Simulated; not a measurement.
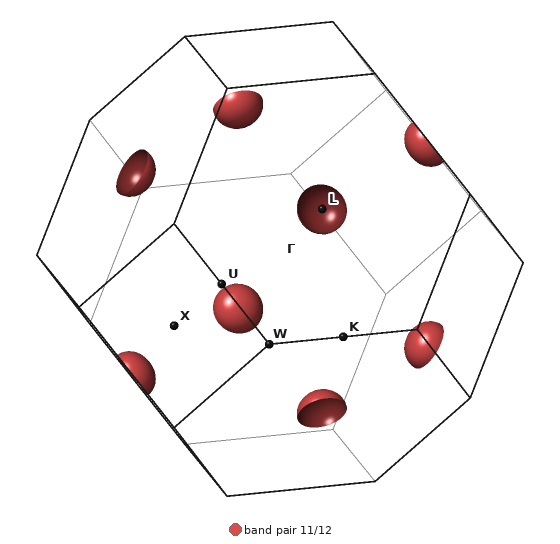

Constant-energy surfaces of CsH (space group Fm-3m, No. 225), 0.10 eV above the conduction-band minimum (one colour a band).

These are results of DFT PBE, spin-orbit coupling, plane waves, PAW; levels and slopes on a dense k mesh at the converged density, not measurements. Non-magnetic. With an inversion centre and no moment every band is doubly degenerate; a pair is shown and named once. The levels come from a k mesh of 28×28×28 points. Cell and positions as given, without relaxation.

Masses come from a second pass at points close to the extrema; at the energies drawn a band may no longer be parabolic.

**Describe the band extrema that these surfaces surround.**

Band pair 11/12 forms the conduction edge. Within this energy: four equivalent minima at L, principal masses 0.39, 0.51 and 0.51 mₑ. Further from the edge, not drawn: three equivalent minima at X, 0.88 eV above the edge, principal masses 0.80, 0.80 and 1.21 mₑ.

**And the gap?**

The gap is direct, 2.33 eV at this level of theory (semilocal functionals give gaps that are too small, and can reorder valleys that lie close).

Cost: 2.5 min on 1 thread of Arm Neoverse V2, with other jobs on the host, peak memory 1 GiB.
